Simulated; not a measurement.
System: AlAs (space group F-43m).

Method: plane-wave DFT, no spin polarisation; energies at scaled volumes of the given cell, shape and fractions fixed, counted from the fit's minimum, third-order Birch-Murnaghan fit. All runs: no spin polarisation.

```
       setting        value
        k mesh        8×8×8
   occupations  Fermi–Dirac
smearing width      0.05 eV
    potentials   built-in PAW
   wave cutoff       420 eV
density cutoff      1680 eV
```

Describe the result: the pressure against volume, with one curve for each functional. The cases: LDA; PBE.

The fitted equilibrium volumes, smallest first, are LDA 22.296, PBE 23.497 Å³/atom. The fitted bulk moduli, smallest first, are PBE 67.3, LDA 75.5 GPa. For LDA, the pressure falls from 3.74 GPa at volume 21.31 Å³/atom to −4.83 GPa at 24.04 Å³/atom, and changes sign near 22.30 Å³/atom. For PBE, the pressure falls from 8.07 GPa at volume 21.31 Å³/atom to −1.45 GPa at 24.04 Å³/atom, and changes sign near 23.50 Å³/atom.

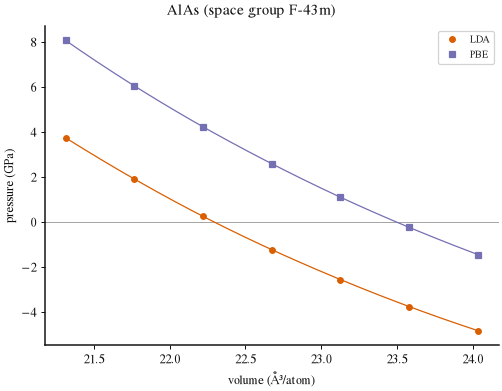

Time and hardware: 16 timed runs behind this (inputs of 2 atoms) took 1.2 to 9.9 s of wall time each (median 1.3 s), on one thread of Intel Xeon at 2.3 GHz. The hosts were shared with other jobs. The program was a development build.
